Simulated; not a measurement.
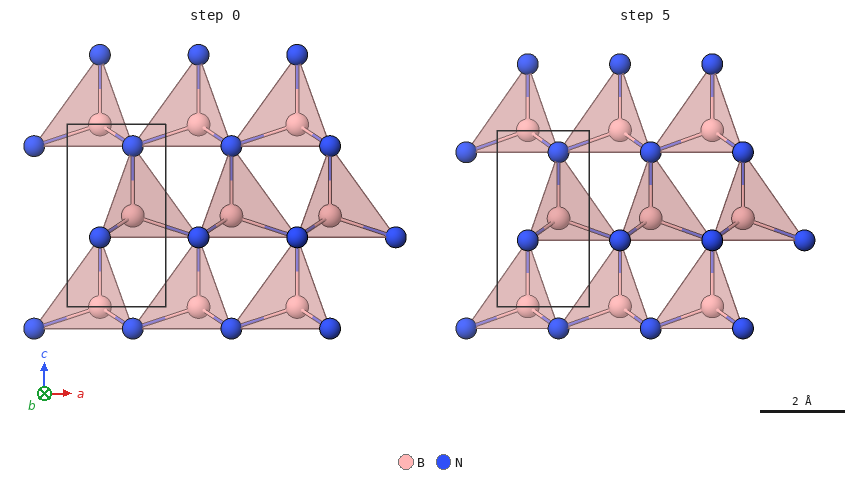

The structure of a crystal of BN (a generated structure, set up in P6_3mc) (coarse preliminary run) before (left) and after (right) a relaxation, at one scale.

Style: polyhedral. Shown: the cell of the calculation, repeated 3 × 1 × 1 with one cell outlined, along the b axis.

Case: Al → B on all its sites, cell and atoms relaxed.

All numbers below come from DFT r2SCAN, scalar-relativistic, plane waves, PAW. (plane-wave cutoff 500 eV; k-point mesh 12 × 12 × 6; occupations gaussian; smearing width 0.1 eV; no spin polarisation; cell and atoms relaxed; force threshold 0.05 eV/Å; at most 60 steps)

> What changed between the two?

The largest moves relative to the cell, 0.014 Å, are those of B and N atoms. By element the largest moves are B 0.014 Å, N 0.014 Å. The volume changes by −15.6 %, with a = b 2.721 → 2.544 Å (−6.5 %), c 4.360 → 4.209 Å (−3.5 %). Among the contacts that change: B–N 1.653 → 1.560 Å, B–N 1.664 → 1.577 Å. The space group stays P6_3mc (No. 186). After 4 accepted moves (5 points after the start) the energy has fallen by 203 meV per atom. The largest force component goes from 0.59 to 0.015 eV/Å. The pressure goes from −48.18 to −0.08 GPa. The SCF was repeated once at an unchanged geometry on a basis and grid sized afresh for the cell, which shifted the energy by 0.5 meV per atom at most. Cost: 47 s on 1 thread of Intel(R) Xeon(R) Processor @ 2.70GHz, on a shared host, peak memory 0.42 GiB.
